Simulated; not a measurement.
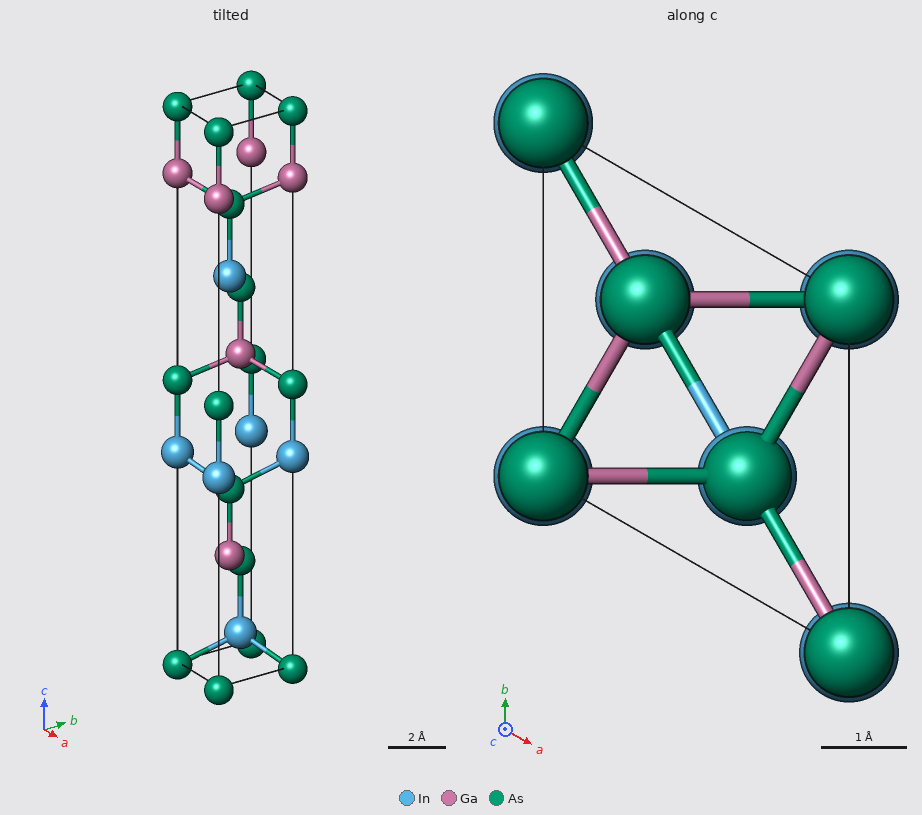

View slightly off an axis and along the c axis, drawn as a ball-and-stick model. The parallelepiped is the conventional unit cell. Cell: a = 4.16 Å, b = 4.16 Å, c = 20.48 Å, α = 90.00°, β = 90.00°, γ = 120.00°.

Origin of the cell: a structure listed in the Materials Project. Earlier steps of the study may have refined or changed the cell and positions. A calculation with the program used it as input.

**Caption:**

Formula: InGaAs$_{2}$. It takes space group R3m (No. 160) on a rhombohedral (trigonal R) lattice. With Z = 3, the cell contains 3 In, 3 Ga, 6 As. Each In atom has four As in a tetrahedral arrangement at about 2.6 Å around it. Ga is coordinated by four As in a tetrahedral arrangement at about 2.4 to 2.5 Å. As takes two kinds of site: 3a with three In and one Ga in a tetrahedral arrangement (about 2.6 Å to In, 2.4 Å to Ga); 3a with three Ga and one In in a tetrahedral arrangement (about 2.5 Å to Ga, 2.6 Å to In). The bonds build a three-dimensional framework.

All computed values are from the program, DFT r2SCAN, scalar-relativistic, plane waves, PAW. Settings: plane waves up to 500 eV, k-points about 0.15 Å⁻¹ apart, Gaussian smearing of 0.01 eV, no spin polarisation.

**Metal or not?**

A semiconductor at this level, with a gap of 0.12 eV, direct.

**List the Bader charges.**

In +0.83 e; Ga +0.76 e; As -0.83 to -0.76 e.

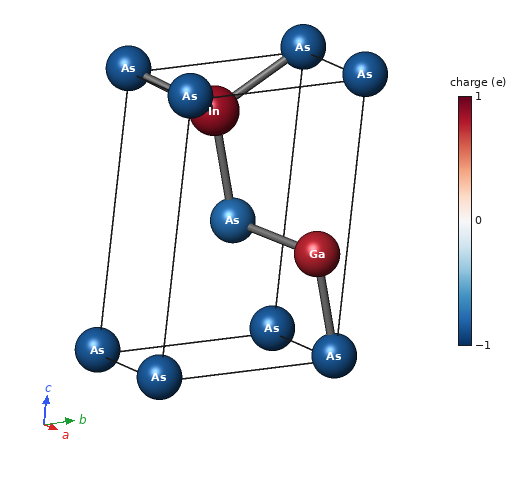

The atoms coloured by those charges. The run's cell of 4 atoms is drawn in a reduced setting, so axes and origin can differ from the first picture.

**Does this geometry sit at a stationary point of the energy?**

Yes. All forces vanish to within 0.01 eV/Å. The pressure is 0.0 GPa, close to zero.

A run of the r2SCAN single point behind this (4 atoms in its input) took 4.5 min of wall time on one thread of Intel Xeon 6975P-C (Granite Rapids), with a peak memory of 1.9 GiB. Launch command: `dft run input.yaml --threads 1 --pin off --max-ram 2560MiB --backend cpu --events-out ev --progress --plain --runs-dir out`. The host was shared, so the time is rough. The program was a development build.
